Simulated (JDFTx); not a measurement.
# A series of single points on ScAl

System: ScAl (Pm-3m, 2 atoms in the cell).
Method: Kohn-Sham DFT of a periodic cell, PBE, PseudoDojo-SR-PBE-0.5-standard, no spin polarisation (JDFTx 1.7.0 (patched build)).

The 7 runs differ only in the geometry, by an even scaling of the cell at fixed fractional positions. The structure derives from a Materials Project entry.

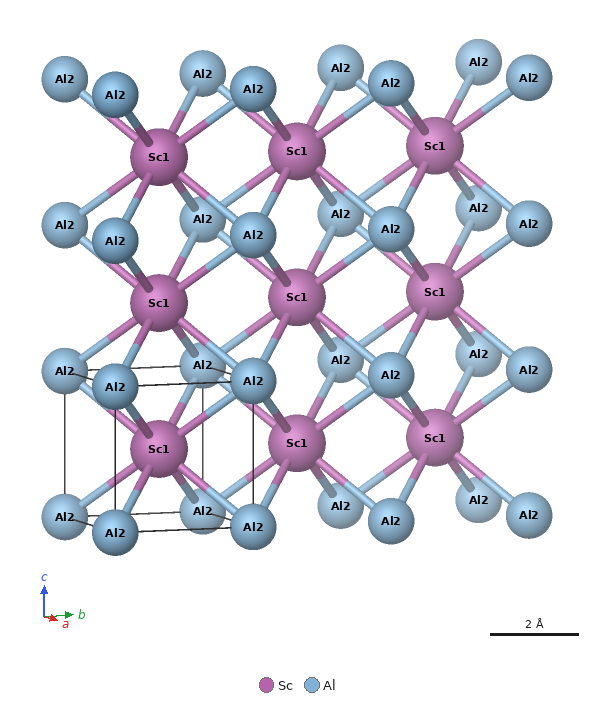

Figure 1. The structure of run 4 (ball-and-stick view of the cell of the calculation, repeated 1 × 3 × 3, seen slightly off an axis; atoms are numbered from 1 in the order of the input).

### Input of run 4
```
lattice \
    6.3690364977     0.0000000000     0.0000000000 \
    0.0000000000     6.3690364977     0.0000000000 \
    0.0000000000     0.0000000000     6.3690364977
coords-type Lattice
ion Sc     0.5000000000     0.5000000000     0.5000000000 1
ion Al     0.0000000000     0.0000000000     0.0000000000 1

ion-species pseudo/Sc.upf
ion-species pseudo/Al.upf
elec-cutoff 39 312
elec-ex-corr gga-PBE
kpoint-folding 8 8 8
elec-smearing Fermi 0.0018374661
elec-n-bands 13
electronic-SCF nIterations 100 energyDiffThreshold 1e-09
electronic-minimize nIterations 30 energyDiffThreshold 1e-7
forces-output-coords Cartesian

dump-name run.$VAR
dump End Ecomponents EigStats BandEigs Kpoints Forces Stress
```

Command:
```bash
jdftx -c 1 -i ScAl.in -o ScAl.out
```

Run 6 differs from it as follows:
```diff
-    6.3690364977     0.0000000000     0.0000000000 \
-    0.0000000000     6.3690364977     0.0000000000 \
-    0.0000000000     0.0000000000     6.3690364977
+    6.4528492209     0.0000000000     0.0000000000 \
+    0.0000000000     6.4528492209     0.0000000000 \
+    0.0000000000     0.0000000000     6.4528492209
```

### Results, with one run withheld

| run | volume per atom (Å³) | free energy per atom, from the lowest run given (meV) | pressure (GPa) |
| --- | --- | --- | --- |
| 1 | 17.994 | 22.68 | 6.05 |
| 2 | 18.377 | 10.64 | 4.00 |
| 3 | 18.759 | 3.23 | 2.17 |
| 4 | 19.142 | 0.00 | 0.51 |
| 5 | 19.525 | 0.56 | −1.00 |
| 6 | 19.908 | ? | ? |
| 7 | 20.291 | 11.64 | −3.59 |

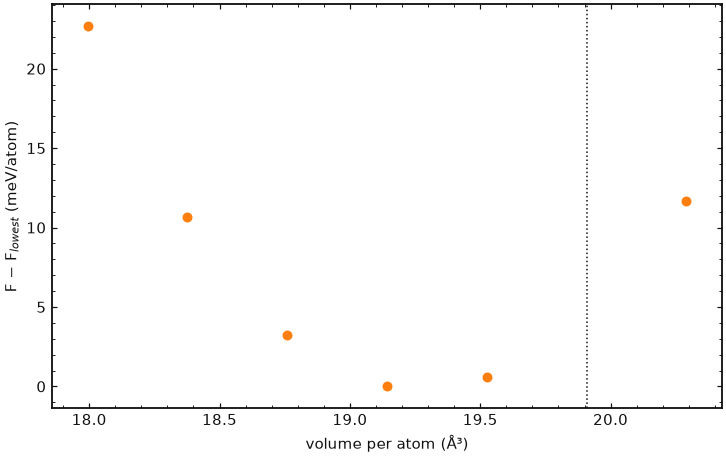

Figure 2. Free energy per atom of the runs given; the dotted line marks run 6.

What should run 6 give?

A cubic polynomial in V^(−2/3) (the Birch–Murnaghan form), fitted to the 6 runs given, misses them by at most 0.01 meV per atom. With x = V^(−2/3) − 0.14049 Å⁻², it reads F = 0.80703 + 1485.4 x + 5.3901e+05 x² + 39781 x³ (meV per atom). At run 6 it gives 4.55 meV per atom, and the run itself gives 4.55. The slope of the fit gives a pressure −dF/dV of −2.34 GPa there, and the run prints −2.37 GPa. The fit has its minimum at 19.273 Å³ per atom, where V d²F/dV² gives 77.1 GPa: the bulk modulus at this level, since symmetry fixes the shape and the positions.

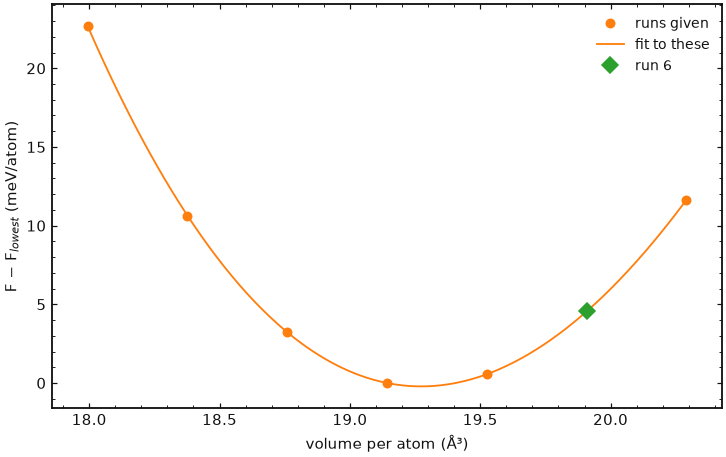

Figure 3. The fit and the withheld run.

### Some lines of the output (run 6)
```
[...]
unit cell volume = 268.692
     Etot =      -48.8976419370786317
        F =      -48.8980122117950060
	HOMO-LUMO gap: +0.000910
	Optical gap  : +0.015777 at state 18 ( [ +0.125000 +0.125000 +0.500000 ] spin 0 )
```

Cost: 7 timed runs behind this (PBE equation of state; inputs of 2 atoms) took 56 to 72 s of wall time each (median 62 s), on one thread of Arm Neoverse V1. The hosts were shared, so the times are rough.
